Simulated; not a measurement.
A series of calculations on CdAu

### Relaxation

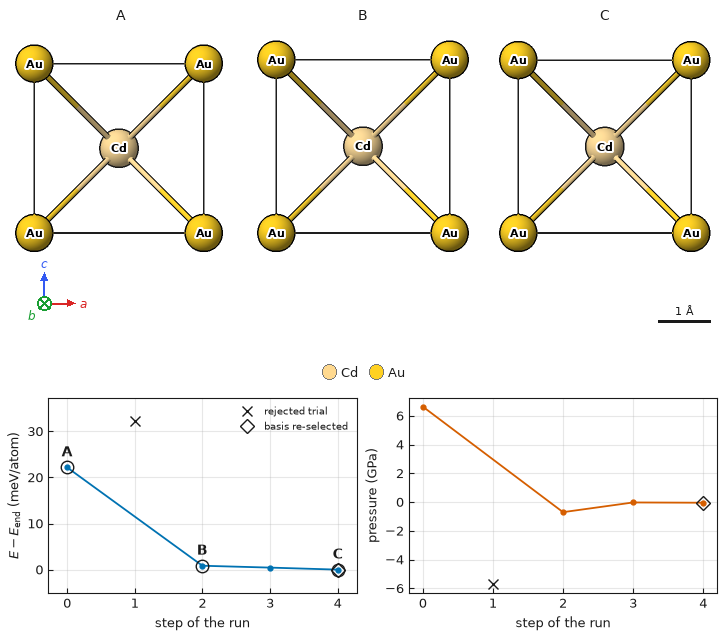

Frames of a relaxation of solid CdAu (set up in Pm-3m), marked on the history of the run. A ball-and-stick model of the cell of the calculation, seen along the b axis.

All numbers below come from an electronic-structure code, DFT PBE, scalar-relativistic, plane waves, PAW.

The input:
```yaml
crystal:
  lattice:
    - [3.32, 0.0, 0.0]
    - [0.0, 3.32, 0.0]
    - [0.0, 0.0, 3.32]
  atoms:
    - { symbol: Cd, position: [0.5, 0.5, 0.5] }
    - { symbol: Au, position: [0.0, 0.0, 0.0] }
basis:
  ecutwfc: 420
kpoints:
  mp_grid: { grid: [12, 12, 12] }
hamiltonian:
  xc: pbe
scf:
  occupations: { method: gaussian, width: 0.1 }
output:
  forces: true
  stress: true
  eigenvalues: true
  write_density: true
  write_potential: true
  elf: true
  volumetric_format: npy
relax:
  adjacent_minimum: "off"
  f_tol: 0.005
  max_steps: 80
  cell: { stress_tol: 0.05 }
```

Command:
```bash
dft run input.yaml --threads 1 --pin off --max-ram 2560MiB --backend cpu --events-out ev --progress --plain --runs-dir out
```

> What happens along the run?

The energy falls by 22.2 meV per atom in 2 accepted moves (4 points after the start). All forces vanish by symmetry, so only the cell relaxes. The pressure goes from 6.64 to −0.05 GPa. The line search rejected the trial step at point 1 of the run, counted from 0. The SCF was repeated once at an unchanged geometry on a basis and grid sized afresh for the cell, which shifted the energy by 0.4 meV per atom at most. The atoms keep their places relative to the cell (all moves are under 0.005 Å). The drawn cell changes as follows: a = b = c 3.320 → 3.389 Å (+2.1 %); the volume changes by +6.3 %. Near-neighbour distances that change, for instance: Cd1–Au2 2.875 → 2.935 Å. The space group stays Pm-3m (No. 221). From step 0 to 2: volume +7.1 %, energy −21.3 meV per atom. From step 2 to 4: volume −0.8 %, energy −0.8 meV per atom.

### Relaxation

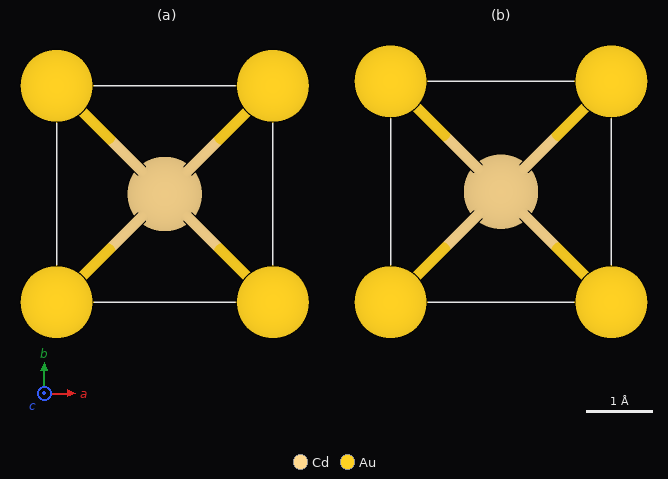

The structure of crystalline CdAu (set up in Pm-3m) before (left) and after (right) a relaxation, at one scale.

Style: ball-and-stick. Shown: the cell of the calculation, along the c axis.

Level of theory: DFT PBE, scalar-relativistic, plane waves, PAW; settings changed.

Input file:
```yaml
crystal:
  lattice:
    - [3.32, 0.0, 0.0]
    - [0.0, 3.32, 0.0]
    - [0.0, 0.0, 3.32]
  atoms:
    - { symbol: Cd, position: [0.5, 0.5, 0.5] }
    - { symbol: Au, position: [0.0, 0.0, 0.0] }
basis:
  ecutwfc: 420
  ecutrho_ratio: 6
kpoints:
  mp_grid: { grid: [12, 12, 12] }
hamiltonian:
  xc: pbe
scf:
  occupations: { method: cold, width: 0.01 }
output:
  forces: true
  eigenvalues: true
  stress: true
relax:
  adjacent_minimum: "off"
  f_tol: 0.005
  max_steps: 80
  cell: { stress_tol: 0.05 }
```

Run as
```bash
dft run input.yaml --threads 1 --pin off --max-ram 2560MiB --backend cpu --events-out ev --progress --plain --runs-dir out
```

Q: What changed between the two?

A: After 2 accepted moves (4 points after the start) the energy has fallen by 22.2 meV per atom. All forces vanish by symmetry, so only the cell relaxes. The pressure goes from 6.56 to −0.03 GPa. The line search rejected the trial step at point 1 of the run, counted from 0. The SCF was repeated once at an unchanged geometry on a basis and grid sized afresh for the cell, which shifted the energy by 0.4 meV per atom at most. The atoms keep their places relative to the cell (all moves are under 0.005 Å). The volume changes by +6.4 %, with a = b = c 3.320 → 3.389 Å (+2.1 %). Near-neighbour distances that change, for instance: Cd1–Au2 2.875 → 2.935 Å. The space group stays Pm-3m (No. 221). Cost: 23 s on 1 thread of Arm Neoverse V1, with other jobs on the host, peak memory 0.38 GiB.

### A change

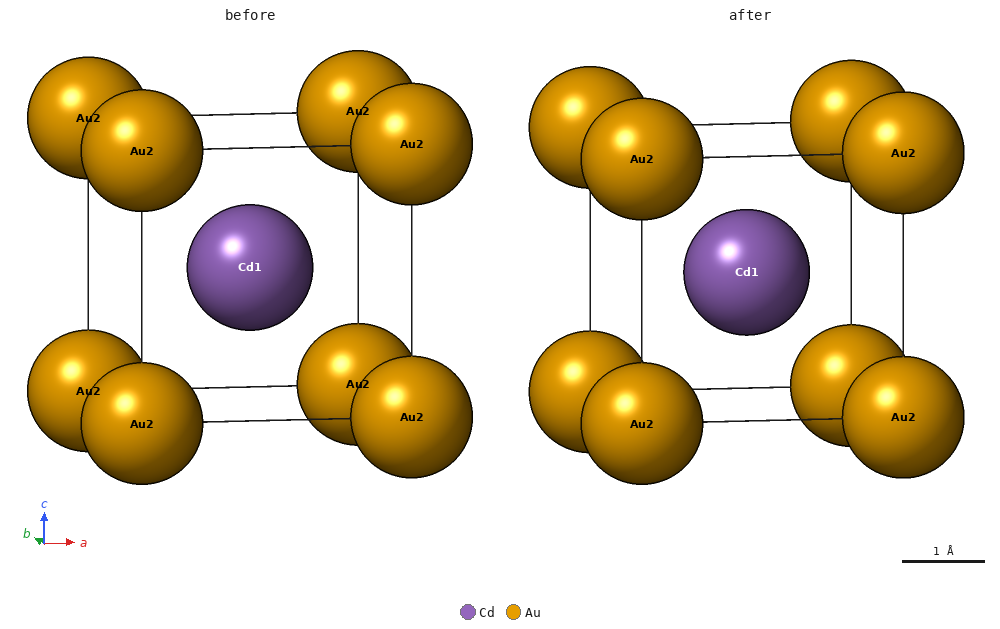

Left: crystalline CdAu (set up in Pm-3m). Right: the same structure after one change, at the same scale. A spheres-only model of the cell of the calculation, seen slightly off an axis.

These are results of DFT PBE, scalar-relativistic, plane waves, PAW, not measurements. Settings: plane-wave cutoff 420 eV; k-point mesh 12 × 12 × 12; occupations gaussian; smearing width 0.1 eV; no spin polarisation.

**Which change leads from the left to the right?**

All lengths are scaled by −3.1 % (volume −9.0 %), the atoms keeping their fractional coordinates. No relaxation follows.

**What does the change do?**

Energy change: +54.8 meV per atom. The pressure goes from 0.0 to 11.3 GPa. All forces vanish by symmetry. Among the bonded contacts that change: Au–Cd 2.935 → 2.844 Å. The space group stays Pm-3m (No. 221).
